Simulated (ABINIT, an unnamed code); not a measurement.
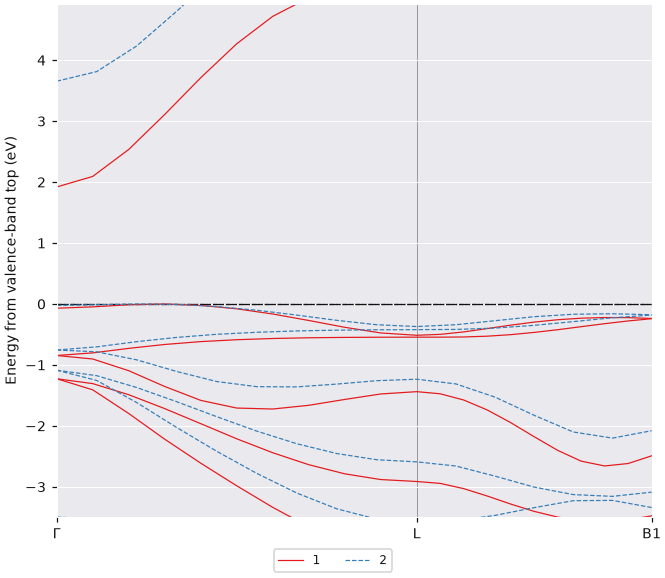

Band structures of SnO$_{2}$, space group R-3m (No. 166), 3 atoms in the primitive cell (a = 3.234 Å, c = 14.402 Å (hexagonal axes)), by two methods on the same cell. Each is counted from its own valence-band top.

### Which curve is which? The methods: PBEsol (unnamed-code LAPW), TB-mBJ (ABINIT).

1 is PBEsol (unnamed-code LAPW); 2 is TB-mBJ (ABINIT). PBEsol (unnamed-code LAPW) gives a gap of 1.92 eV along the path and TB-mBJ (ABINIT) gives a gap of 3.65 eV along the path.

Settings. PBEsol (unnamed-code LAPW): all-electron LAPW, no spin polarisation, no spin-orbit coupling, 10×10×10 k mesh, Fermi-Dirac smearing of 0.05 eV (unnamed code). TB-mBJ (ABINIT): JTH PAW LDA v2.0, no spin polarisation, no spin-orbit coupling, 7×7×7 k mesh, 762 eV cutoff, Fermi-Dirac smearing of 0.05 eV (ABINIT 10.8.3 (patched build)).

Points of the k mesh that the path doesn't sample narrow the gap to 1.87 eV (PBEsol (unnamed-code LAPW)). In reduced coordinates of the cell that was run, L is (0.5, 0, 0) and B1 is (0.5, 0.192, −0.192). The two runs differ in program as well. The usual form of SnO2 is rutile. TB-mBJ (ABINIT): the constant c of TB-mBJ comes from the pseudo density here, which moves gaps by up to 0.3 eV between sets of potentials. TB-mBJ (ABINIT): the PAW data sets were made with another functional. LDA, GGA and most meta-GGA functionals understate gaps. The cell is at −5 GPa in PBEsol.

Wall times with 3 atoms in the input: PBEsol band structure in the unnamed code, 30 s on 2 threads of Intel Xeon at 2.7 GHz. The hosts were shared, and the unnamed code was a development build.
